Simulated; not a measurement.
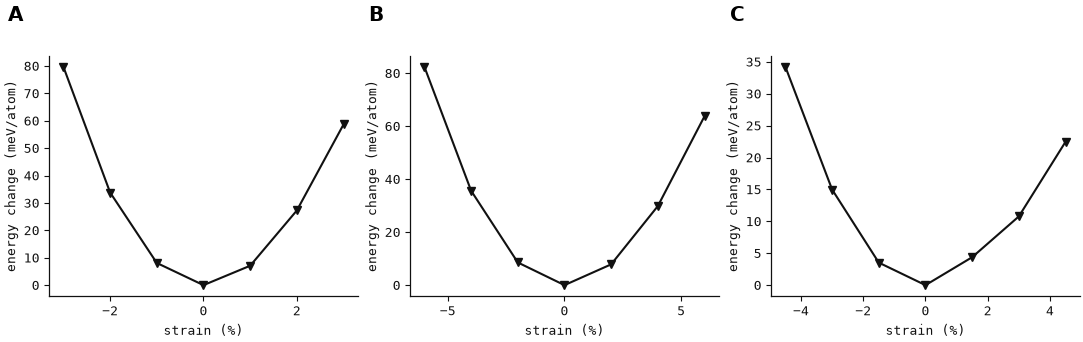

Each panel shows the energy change against strain for one of these solids: Al, Fm-3m (No. 225), 15.9 Å³/atom, strain kind biaxial ab; Au, Fm-3m (No. 225), 17.5 Å³/atom, strain kind isotropic; SnO, P4/nmm (No. 129), 17.9 Å³/atom, strain kind biaxial ab.

Computed with an electronic-structure code: energy, stress and cell of a relaxed crystal along a series of strains, atoms and what the cell freedom names relaxed within the symmetry; stress is positive in compression; plane waves with PAW datasets, Γ-centred k mesh; energies extrapolated to zero smearing. Level: r2SCAN, no spin polarisation.

Q: Which panel belongs to which solid?

A: A is Au (energy change from 0.00 meV/atom to 79.66 meV/atom); B is SnO (energy change from 0.00 meV/atom to 82.37 meV/atom); C is Al (energy change from 0.00 meV/atom to 34.20 meV/atom).

For Al, limits of the calculation: given cell holds a small stress on this mesh.

For Au, limits of the calculation: given cell holds a small stress on this mesh.

For SnO, limits of the calculation: a crossing between the sampled k points may be missed.

Wall time of the runs with 2 to 4 atoms in the input: r2SCAN single point (9 runs), 20 to 59 s each; r2SCAN cell relaxation (12 runs), 48 s to 3.1 min each. They ran on one thread of various Arm Neoverse and Intel Xeon processors. Each time covers all that its run computed. The hosts were shared, so the times are rough. The program was a development build.
